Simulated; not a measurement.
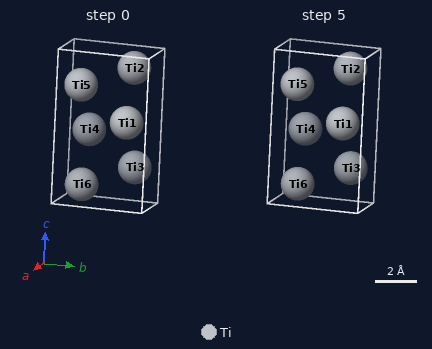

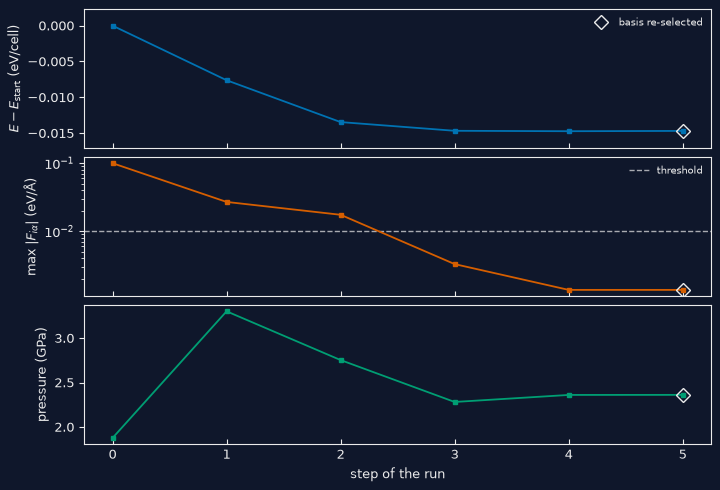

First and last geometry of a relaxation of crystalline Ti (set up in P-1), with the history of the run. A spheres-only model of the reduced cell, seen slightly off an axis. Lengths and directions refer to the drawn axes.

Case: film's bulk on the substrate's plane, third vector and atoms relaxed.

Level of theory: DFT PBE, scalar-relativistic, plane waves, PAW.

Input
```yaml
crystal:
  lattice:
    - [5.469762386, 0.0, 0.0]
    - [-2.734881193, 8.204643579, 0.0]
    - [-1.611147137, 1.0523496134, 2.287364017]
  atoms:
    - { symbol: Ti, position: [0.25, 0.4444444444, 0.5833333333] }
    - { symbol: Ti, position: [0.25, 0.1111111111, 0.5833333333] }
    - { symbol: Ti, position: [0.25, 0.7777777778, 0.5833333333] }
    - { symbol: Ti, position: [0.75, 0.5555555556, 0.4166666667] }
    - { symbol: Ti, position: [0.75, 0.2222222222, 0.4166666667] }
    - { symbol: Ti, position: [0.75, 0.8888888889, 0.4166666667] }
basis:
  ecutwfc: 420
kpoints:
  mp_grid: { grid: [7, 5, 15] }
hamiltonian:
  xc: pbe
scf:
  occupations: { method: gaussian, width: 0.1 }
output:
  forces: true
  stress: true
  eigenvalues: true
relax:
  adjacent_minimum: "off"
  f_tol: 0.01
  max_steps: 50
  cell: { fix: [a, b, gamma], stress_tol: 0.1 }
```

Command:
```bash
dft run input.yaml --threads 4 --pin off --max-ram 10240MiB --backend cpu --events-out ev --progress --plain --runs-dir out
```

Read the history and describe the run.

It converged. The largest moves relative to the cell, 0.036 Å, are those of Ti1, Ti2, Ti3, Ti4, Ti5 and Ti6. Ti6 goes along [3 0 2]. The drawn cell changes as follows: a 2.989 → 2.982 Å (−0.3 %), b 4.607 → 4.603 Å (−0.1 %), c 7.593 → 7.589 Å (−0.1 %), β 100.4° → 100.6°, γ 90.5° → 90.3°; the volume changes by −0.4 %. Among the contacts that change: Ti1–Ti5 2.756 → 2.799 Å, Ti1–Ti4 2.927 → 2.887 Å, Ti1–Ti5 (another image) 2.920 → 2.954 Å, Ti1–Ti4 (another image) 2.824 → 2.791 Å. The space group stays P-1 (No. 2). After 4 accepted moves (5 points after the start) the energy has fallen by 14.7 meV per cell of the calculation. The largest force component goes from 0.1 to 0.0014 eV/Å. Pressure: 1.88 GPa at the start and 2.36 GPa at the end. At 1 point the geometry stayed and the basis and grid were re-selected for the new cell (energy shift of less than 0.05 meV per cell of the calculation at most each time). The run took 2.9 min on 4 threads of Intel(R) Xeon(R) Processor @ 2.70GHz (shared host), peak memory 1.1 GiB.

```csv
step,"E − E(0), meV/atom","largest force component, eV/Å","pressure, GPa","volume, Å³/atom",note
0,0.00,0.1005,1.88,17.109,
1,-1.27,0.0271,3.30,16.896,
2,-2.24,0.0175,2.75,16.976,
3,-2.44,0.0033,2.28,17.044,
4,-2.45,0.0014,2.36,17.033,
5,-2.45,0.0014,2.36,17.033,"same geometry, new basis"
```
